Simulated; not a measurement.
The calculation's input:

```
crystal:
  lattice:
    - [4.1681106533, 0.0, 0.0]
    - [-2.0840553266, 3.6096897115, 0.0]
    - [0.0, 0.0, 6.83999007]
  atoms:
    - { symbol: In, position: [0.3333333333, 0.6666666667, 0.00019625] }
    - { symbol: In, position: [0.6666666667, 0.3333333333, 0.50019625] }
    - { symbol: P, position: [0.3333333333, 0.6666666667, 0.37480475] }
    - { symbol: P, position: [0.6666666667, 0.3333333333, 0.87480475] }
hamiltonian:
  xc: pbe
  pseudopotentials: { kind: paw }
kpoints:
  mp_grid: { grid: [7, 7, 4] }
scf:
  occupations: { method: gaussian, width: 0.026 }
output:
  forces: true
  stress: true
  eigenvalues: true
  write_density: true
  write_potential: true
  elf: true
  volumetric_format: npy
```

Launched as:

```sh
dft run input.yaml --threads 2 --pin off --max-ram 5632MiB --backend cpu --events-out ev --progress --plain --runs-dir out
```

Below, planes, directions and counts refer to the conventional cell (a = 4.17 Å, b = 4.17 Å, c = 6.84 Å, α = 90.00°, β = 90.00°, γ = 120.00°).

Space group P6₃mc; a structure from a database of computed crystals, not necessarily the ambient phase.

The calculation used Kohn-Sham DFT of a periodic cell, PBE, built-in PAW.

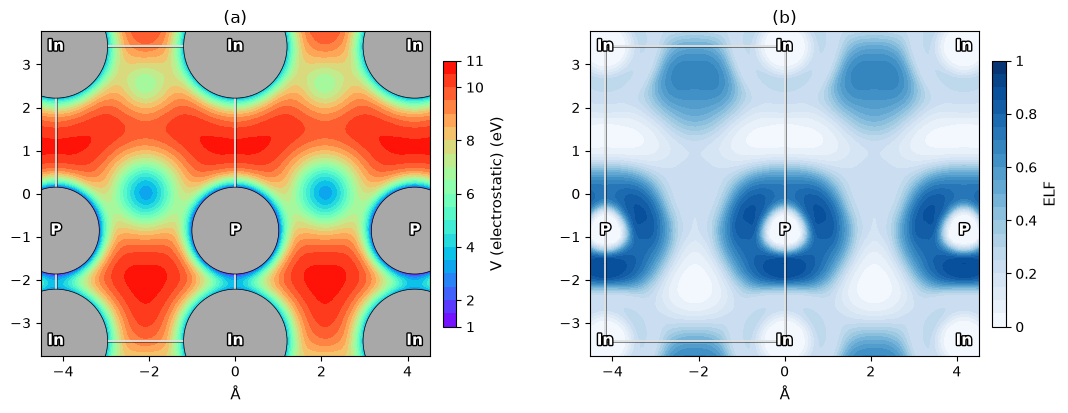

InP. (a) electrostatic potential (local pseudopotential plus Hartree) felt by an electron; (b) ELF on the (010) plane of the conventional cell. Grey discs cover the atomic cores in the potential map.

Core electrons are frozen (PAW), and the valence fields are smoothed inside the atomic spheres.

**What does the map show?**

- Atoms in the plane: In and P.
- In–P (2.56 Å): the ELF peaks at about 0.90 in the valence shell of P, 0.7 Å from its nucleus, and is about 0.55 at the midpoint.
- Outside the cores the potential energy rises away from the atoms and is highest about 2.4 Å from the nearest atoms; its zero is arbitrary.

**Does the calculation make it a metal, or give it a gap?**

It is gapped, with a Kohn–Sham gap of 0.66 eV on the k-point mesh (the band edges may lie off the mesh, which would make the gap smaller).

Run time: the PBE single point behind this (4 atoms in its input) needed 2.9 s of wall time on 2 threads of Intel Xeon Platinum 8488C (Sapphire Rapids), with a peak memory of 0.42 GiB. The host was shared, so the time is rough. The program was a development build.
